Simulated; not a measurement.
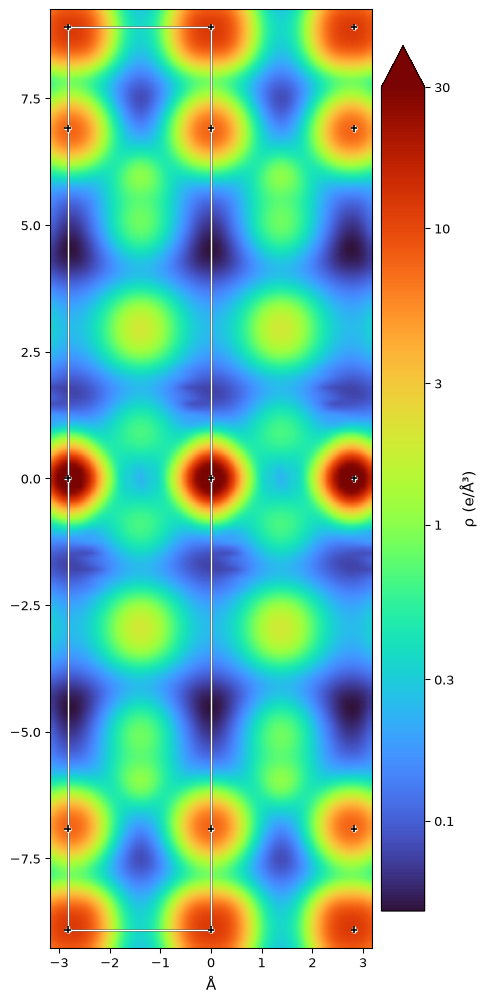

The valence pseudo-density on a plane through atoms (crosses mark nuclei in the plane).

Level of theory: Kohn-Sham DFT of a periodic cell, PBEsol, built-in PAW.

Candidates:
A. CoPtO2, a = 2.82 Å, b = 2.82 Å, c = 17.82 Å, α = 90.00°, β = 90.00°, γ = 120.00°. Space group R-3m; a cell that goes back to a database of computed crystals (as listed there, or changed since), not necessarily the ambient phase; computed pressure about −5 GPa in this cell; the program warned that a starting moment wasn't kept; spin-polarised, but the moments vanished.
B. Co, a = 2.47 Å, b = 2.47 Å, c = 8.09 Å, α = 90.00°, β = 90.00°, γ = 120.00°. Space group P6₃/mmc; a cell that goes back to a database of computed crystals (as listed there, or changed since), not necessarily the ambient phase; computed pressure about −6 GPa in this cell; spin-polarised.
C. TiAl, a = 2.95 Å, b = 2.95 Å, c = 4.06 Å, α = 90.00°, β = 90.00°, γ = 90.00°. Space group P4/mmm; computed pressure about −11 GPa in this cell.

### Which system is this?

Candidate A: CoPtO2 on the (010) plane of the conventional cell, which holds Pt, Co and O. Pt–O (2.00 Å): the density is about 0.88 e/Å³ at the midpoint.

Wall-clock times: PBEsol band structure (2 atoms), 1.5 s; PBEsol single point (2 runs, 4 atoms), 11 to 15 s each. They ran on 2 threads of AMD EPYC 7R43 (Zen 3). This isn't a like-for-like benchmark. The hosts were shared, so the times are rough. The program was a development build.
